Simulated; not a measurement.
Start from this file.

```cif
data_structure
_symmetry_space_group_name_H-M 'P 42/m n m'
_symmetry_Int_Tables_number 136
_cell_length_a 4.7796
_cell_length_b 4.7796
_cell_length_c 3.0963
_cell_angle_alpha 90.000
_cell_angle_beta 90.000
_cell_angle_gamma 90.000
_cell_volume 70.73
loop_
_atom_site_label
_atom_site_type_symbol
_atom_site_symmetry_multiplicity
_atom_site_Wyckoff_symbol
_atom_site_fract_x
_atom_site_fract_y
_atom_site_fract_z
_atom_site_occupancy
Ti1 Ti 2 a 0.00000 0.00000 0.00000 1
O1 O 4 g 0.19037 0.19037 0.50000 1
```

**What does this file describe?**

Chemical formula TiO$_{2}$. The structure has P4_2/mnm (No. 136) symmetry and a primitive tetragonal lattice. In terms of structure types, this is rutile. Content of the cell: 2 Ti, 4 O (Z = 2). The polyhedra are TiO6 octahedra; they share corners and edges. Ti is coordinated by six O in a distorted octahedral arrangement at 2.01 to 2.09 Å. The neighbours of O are three Ti at 2.01 to 2.09 Å. Some metal-metal contacts may not be counted. The bonds build a three-dimensional framework.

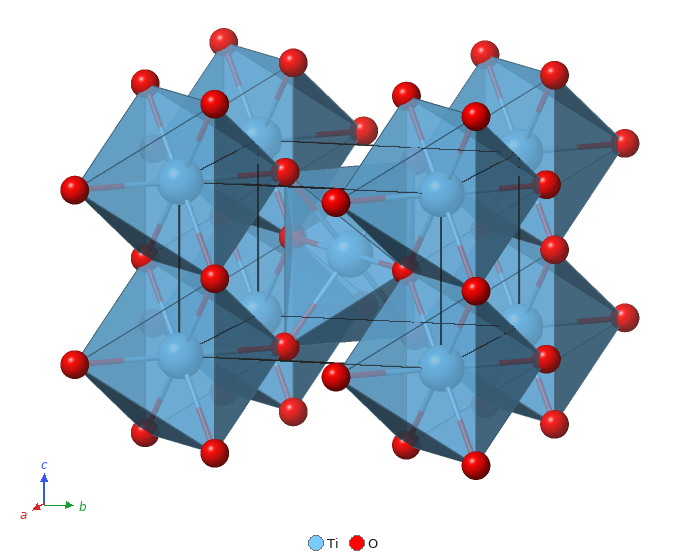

Figure: polyhedral view slightly off an axis. The lines enclose the conventional unit cell; boundary atoms appear with their images. Some atoms of the next cells are drawn as well.

The initial geometry was a structure listed in the Materials Project. Later steps of the study changed the cell or its atoms. The atoms were relaxed in a fixed cell with the program, DFT PBE+U, scalar-relativistic, plane waves, PAW.

At this level of theory the run's own cell isn't at rest (stretched, at -15 GPa), so its distances can differ from those at equilibrium, the more so the softer the solid.

A run of the PBE+U relaxation behind this (6 atoms in its input) needed 29 s of wall time on one thread of Arm Neoverse V2, with a peak memory of 0.48 GiB. Launch command: `dft run input.yaml --threads 1 --pin off --max-ram 2560MiB --backend cpu --events-out ev --progress --plain --runs-dir out`. The host was shared, and the program was a development build.
